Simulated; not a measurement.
## Single-point calculation of Li$_{8}$Nb$_{8}$O$_{23}$ (part 2 of 2)

Li$_{8}$Nb$_{8}$O$_{23}$ (defect cell, 39 atoms in the cell); DFT PBE, scalar-relativistic, plane waves, PAW, spin-polarised; cutoff 420 eV, 3×3×3 k-mesh, Gaussian smearing of 0.05 eV, collinear spins. The structure derives from an entry of the Crystallography Open Database.

### The program's output, continued
```
--- Forces (eV/Å), atoms counted from 1 ---
  atom   1  Li    -0.00344499    -0.00330980    -0.00116659
  atom   2  Li    -0.00296863     0.00240381     0.00266857
  atom   3  Li    -0.00055855     0.00290639    -0.00272805
  atom   4  Li     0.00055277    -0.00136915     0.00393107
  atom   5  Li    -0.00354339     0.00490961    -0.00590798
  atom   6  Li    -0.00024313    -0.00747864     0.00257810
  atom   7  Li    -0.00401773    -0.00283907     0.00055242
  atom   8  Li     0.01227659    -0.00271930    -0.00086344
  atom   9  Nb    -0.00610245    -0.00471524    -0.00094479
  atom  10  Nb     0.01426769     0.01073657    -0.00256080
  atom  11  Nb    -0.00332014     0.01785784    -0.01427110
  atom  12  Nb     0.00545793     0.01548821     0.00148720
  atom  13  Nb     0.00166835     0.00658372    -0.00171943
  atom  14  Nb    -0.00450085    -0.01455659     0.00111132
  atom  15  Nb    -0.01545108     0.01059066     0.01306652
  atom  16  Nb     0.01872858    -0.01794386    -0.00070365
  atom  17  O      0.00213619    -0.00133482     0.00432661
  atom  18  O     -0.00382010    -0.00367222    -0.00439087
  atom  19  O      0.00314239    -0.00084720    -0.00441754
  atom  20  O     -0.00120338    -0.00645696     0.00253598
  atom  21  O      0.00035566     0.00140689     0.00015713
  atom  22  O      0.00041175    -0.00324561     0.00039347
  atom  23  O     -0.00045869     0.00154203     0.00585496
  atom  24  O      0.00642450     0.00401419    -0.00471614
  atom  25  O     -0.01361809     0.01146274     0.00343145
  atom  26  O      0.00460736     0.00108829     0.01034190
  atom  27  O     -0.00905797     0.00042238    -0.00552207
  atom  28  O     -0.00003667    -0.00525317     0.00070075
  atom  29  O      0.00547792     0.00008154     0.00507589
  atom  30  O     -0.01256110    -0.00355643     0.00719355
  atom  31  O      0.00307247     0.00446849    -0.00569608
  atom  32  O      0.00101914    -0.00039759     0.00395999
  atom  33  O      0.00632289     0.00554987    -0.00368174
  atom  34  O      0.00682606    -0.00094120    -0.00155896
  atom  35  O     -0.00294673    -0.00385073     0.00840679
  atom  36  O      0.00198194    -0.00840737    -0.00207393
  atom  37  O     -0.00965480     0.00533313    -0.01291431
  atom  38  O      0.01135557    -0.01614702     0.00014114
  atom  39  O     -0.00857644     0.00219535    -0.00207559
  max |Σ_I F_I| component: 1.75e-6 eV/Å
--- Band table (eV; the first three rows and the last of 28) ---
  k-point 0 ↑: bands = ["-46.5876", "-46.5311", "-46.4722", "-46.4389", "-46.4239", "-46.3834", "-46.3724", "-46.3516", "-35.1944", "-35.1297", "-35.0591", "-34.9904", "-34.9222", "-34.9155", "-34.8348", "-34.8077", "-22.9711", "-22.8995", "-22.8384", "-22.8318", "-22.8287", "-22.8000", "-22.7639", "-22.7485", "-22.7453", "-22.7240", "-22.7154", "-22.6956", "-22.6709", "-22.6538", "-22.6018", "-22.5911", "-22.5716", "-22.5431", "-22.5175", "-22.5146", "-22.4991", "-22.4947", "-22.4841", "-22.4630", "-9.5098", "-9.2086", "-9.1891", "-9.1613", "-9.0340", "-8.9616", "-8.9266", "-8.8749", "-8.8659", "-8.8493", "-8.8021", "-8.7678", "-7.9792", "-7.9240", "-7.8862", "-7.8385", "-7.8174", "-7.7778", "-7.7480", "-7.7296", "-7.6644", "-7.6366", "-7.6017", "2.7555", "2.7795", "2.8056", "2.8276", "2.8739", "2.9164", "2.9526", "2.9721", "3.0323", "3.0635", "3.1219", "3.1747", "3.2394", "3.3190", "3.3450", "3.3714", "3.5462", "4.3043", "4.5656", "4.7290", "4.8034", "4.9765", "5.0250", "5.1322", "5.1653", "5.2330", "5.3384", "5.3895", "5.4145", "5.4637", "5.4681", "5.5109", "5.5286", "5.6375", "5.6731", "5.7792", "5.8152", "5.8700", "5.9401", "5.9952", "6.0380", "6.1486", "6.2169", "6.2265", "6.2472", "6.3022", "6.3943", "6.4285", "6.4702", "6.5836", "6.5929", "6.6421", "6.7729", "6.8414", "6.8958", "6.9954", "7.0554", "7.0846", "7.1101", "7.1877", "7.2052", "7.2765", "7.3082", "7.3390", "7.3476", "7.3914", "7.3986", "7.4674", "7.5415", "10.3118", "10.5534", "10.5645", "10.6344", "10.6791", "10.7318", "10.9400", "11.2255", "11.4485", "11.4868", "11.7436", "11.8307", "11.8791", "11.9644", "12.2278", "12.2847"]
  k-point 1 ↑: bands = ["-46.5876", "-46.5309", "-46.4723", "-46.4389", "-46.4238", "-46.3827", "-46.3730", "-46.3517", "-35.1944", "-35.1297", "-35.0591", "-34.9904", "-34.9222", "-34.9155", "-34.8348", "-34.8077", "-22.9633", "-22.8987", "-22.8366", "-22.8311", "-22.8002", "-22.7837", "-22.7646", "-22.7474", "-22.7442", "-22.7014", "-22.6756", "-22.6737", "-22.6644", "-22.6566", "-22.6493", "-22.5930", "-22.5714", "-22.5594", "-22.5404", "-22.5323", "-22.5143", "-22.5112", "-22.4944", "-22.4694", "-9.4123", "-9.2600", "-9.1437", "-9.0637", "-9.0127", "-8.9332", "-8.9143", "-8.8995", "-8.8374", "-8.7231", "-8.6168", "-8.5537", "-8.1956", "-8.0576", "-7.9753", "-7.9544", "-7.8829", "-7.8476", "-7.8032", "-7.7813", "-7.7173", "-7.6876", "-7.6333", "2.7941", "2.8236", "2.8766", "2.9056", "2.9385", "2.9669", "3.0434", "3.0907", "3.1258", "3.2811", "3.3259", "3.3703", "3.4880", "3.5222", "3.6153", "3.7182", "3.8541", "4.1454", "4.2274", "4.2522", "4.3809", "4.4688", "4.8126", "4.9074", "4.9857", "5.0448", "5.1919", "5.3109", "5.3273", "5.4023", "5.5033", "5.5465", "5.6117", "5.6494", "5.7175", "5.7618", "5.8413", "5.9199", "5.9787", "6.0464", "6.0589", "6.0906", "6.1204", "6.1777", "6.2294", "6.2996", "6.3983", "6.4412", "6.5290", "6.5813", "6.6430", "6.7236", "6.7720", "6.7878", "6.8551", "6.9023", "6.9263", "6.9913", "7.0839", "7.1086", "7.1297", "7.2050", "7.2252", "7.2917", "7.3450", "7.3940", "7.4363", "7.4715", "7.5341", "10.3001", "10.5781", "10.6850", "10.9663", "11.0567", "11.1067", "11.2118", "11.3638", "11.4891", "11.6359", "11.8038", "11.8501", "11.9905", "12.0936", "12.1560", "12.2163"]
  k-point 2 ↑: bands = ["-46.5875", "-46.5312", "-46.4720", "-46.4391", "-46.4238", "-46.3836", "-46.3721", "-46.3520", "-35.1944", "-35.1297", "-35.0591", "-34.9904", "-34.9222", "-34.9155", "-34.8348", "-34.8077", "-22.9709", "-22.8602", "-22.8327", "-22.8232", "-22.8012", "-22.7861", "-22.7622", "-22.7481", "-22.7248", "-22.7175", "-22.7071", "-22.6912", "-22.6879", "-22.6450", "-22.6181", "-22.6008", "-22.5772", "-22.5667", "-22.5434", "-22.5316", "-22.5149", "-22.4976", "-22.4948", "-22.4761", "-9.3903", "-9.2381", "-9.0625", "-9.0462", "-8.9805", "-8.9211", "-8.8862", "-8.8217", "-8.7841", "-8.6956", "-8.6741", "-8.6053", "-8.2791", "-8.1553", "-8.1327", "-7.9966", "-7.8958", "-7.8621", "-7.7754", "-7.7468", "-7.7109", "-7.6701", "-7.6310", "2.8195", "2.8851", "2.9069", "2.9433", "2.9625", "3.0107", "3.1022", "3.1739", "3.2330", "3.2870", "3.3616", "3.4015", "3.4490", "3.5436", "3.6735", "3.7886", "3.8788", "4.0356", "4.1679", "4.2311", "4.3266", "4.3867", "4.8047", "4.9060", "4.9512", "5.0336", "5.0994", "5.2130", "5.2884", "5.3696", "5.5152", "5.5627", "5.6282", "5.6782", "5.7560", "5.7835", "5.8548", "5.8815", "5.9211", "5.9908", "6.0200", "6.0697", "6.1548", "6.2037", "6.2592", "6.3654", "6.4368", "6.4849", "6.5176", "6.5971", "6.6650", "6.7354", "6.7731", "6.8213", "6.8650", "6.9100", "6.9266", "6.9782", "7.0390", "7.0946", "7.1465", "7.1701", "7.2068", "7.2402", "7.2725", "7.3405", "7.4116", "7.4452", "7.4927", "10.2726", "10.5809", "10.7060", "10.9330", "11.0346", "11.1112", "11.1656", "11.3401", "11.5675", "11.6291", "11.7516", "11.8792", "11.9517", "12.0540", "12.1344", "12.2415"]
  k-point 13 ↓: bands = ["-46.5168", "-46.4684", "-46.4580", "-46.3926", "-46.3817", "-46.3675", "-46.3084", "-46.2388", "-35.1868", "-35.1294", "-35.0587", "-34.9900", "-34.9218", "-34.9150", "-34.8347", "-34.8081", "-22.7958", "-22.7695", "-22.7567", "-22.7479", "-22.7332", "-22.6907", "-22.6887", "-22.6817", "-22.6650", "-22.6590", "-22.6403", "-22.6336", "-22.6214", "-22.5945", "-22.5867", "-22.5667", "-22.5610", "-22.5524", "-22.5504", "-22.5475", "-22.5171", "-22.4638", "-22.4585", "-22.2809", "-9.1661", "-9.0372", "-8.9203", "-8.8603", "-8.8133", "-8.7271", "-8.6896", "-8.6583", "-8.6422", "-8.6234", "-8.5873", "-8.5260", "-8.2383", "-8.1744", "-8.1606", "-8.1441", "-8.1320", "-8.0912", "-8.0555", "-8.0323", "-8.0110", "-7.9780", "-7.9497", "3.2040", "3.3189", "3.3618", "3.3871", "3.4385", "3.4790", "3.4976", "3.5380", "3.5816", "3.6585", "3.7006", "3.7299", "3.7511", "3.8807", "3.9740", "4.0378", "4.0916", "4.1782", "4.2444", "4.2958", "4.3359", "4.3838", "4.4653", "4.5060", "4.5652", "4.6566", "4.6921", "4.7430", "4.8746", "4.9660", "5.0318", "5.0832", "5.1673", "5.2342", "5.2993", "5.3458", "5.3723", "5.4887", "5.5987", "5.6343", "5.7163", "5.8673", "5.9512", "5.9836", "6.1035", "6.1847", "6.2636", "6.3954", "6.7131", "6.7621", "6.8250", "6.8462", "6.8953", "6.9333", "6.9783", "7.0494", "7.0787", "7.1079", "7.1536", "7.1705", "7.2097", "7.2506", "7.2811", "7.3075", "7.3638", "7.3812", "7.4347", "7.4519", "7.5521", "11.0173", "11.2315", "11.3062", "11.3602", "11.4671", "11.5456", "11.5802", "11.7012", "11.8637", "11.9434", "12.0232", "12.1203", "12.1803", "12.2638", "12.3323", "12.4466"]
--- Löwdin populations: 39 sites ---
  site symbol       q [e]    m [muB]
     0     Li      2.2599     0.0062
     1     Li      2.2649     0.0073
     2     Li      2.2553     0.0003
     3     Li      2.2602     0.0020
     4     Li      2.2763     0.0354
     5     Li      2.2647     0.0045
     6     Li      2.2543     0.0005
     7     Li      2.2559     0.0006
     8     Nb     11.5570     0.0020
     9     Nb     11.5796     0.2816
    10     Nb     11.5174     0.0197
    11     Nb     11.5343     0.0721
    12     Nb     11.5107     0.0220
    13     Nb     11.5283     0.0499
    14     Nb     11.5527     0.0086
    15     Nb     11.6411     0.4610
    16      O      6.7042     0.0001
    17      O      6.7463    -0.0002
    18      O      6.6754     0.0033
    19      O      6.7029     0.0026
    20      O      6.6939    -0.0032
    21      O      6.6837     0.0007
    22      O      6.7100    -0.0006
    23      O      6.7216     0.0012
    24      O      6.6537     0.0001
    25      O      6.6578    -0.0003
    26      O      6.7326     0.0006
    27      O      6.6733     0.0021
    28      O      6.7397     0.0002
    29      O      6.6637    -0.0064
    30      O      6.7269    -0.0002
    31      O      6.7328     0.0017
    32      O      6.6800     0.0103
    33      O      6.7157    -0.0002
    34      O      6.5956     0.0467
    35      O      6.6930    -0.0003
    36      O      6.6985    -0.0106
    37      O      6.7243    -0.0008
    38      O      6.7025     0.0004
  spilling = 0.005487 (of n_electrons = 266.000000)
--- Band densities, each state counted as filled ---
  window                                       electrons  max residual (eV)  cut levels
  e_range: [-0.25, 0.25]             1.407407 + 1.296296             5.9e-5           0
  e_range: [-1.2, 0]                 1.555556 + 0.444444             1.2e-6           0
  e_range: [0, 1.2]                10.111111 + 10.222222             1.9e-6           0
```

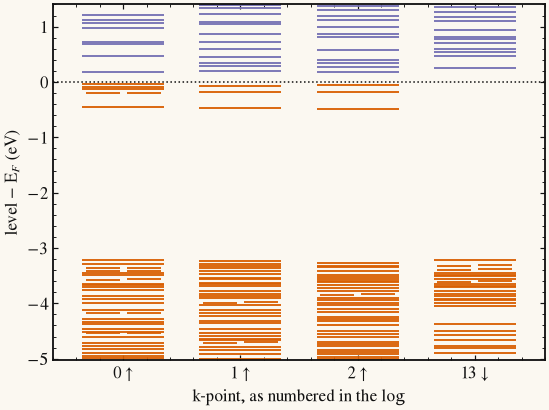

Kohn–Sham levels near the Fermi level (dotted) at the few k-points that the log prints; levels within 0.02 eV of each other stand side by side. The system is metallic on the full mesh.

### Results in brief

| quantity | value |
| --- | --- |
| outcome | converged |
| electrons treated | 266 |
| free energy | −51146.0301 eV |
| Fermi energy | 10.761 eV |
| gap on the k-point mesh | none (metallic) |
| net moment of the cell | 1.08 μB |
| integrated absolute moment | 1.16 μB |
| largest force (length of the vector) | 0.026 eV/Å |
| wall time | 1.8 min (CPU time 6.8 min) |
| peak memory | 2.3 GiB |

Notes on the run: no lower state was ruled out.

Hardware used: 4 threads of Intel Xeon Platinum 8259CL (Skylake/Cascade Lake). The host was shared with other jobs. The program was a development build.
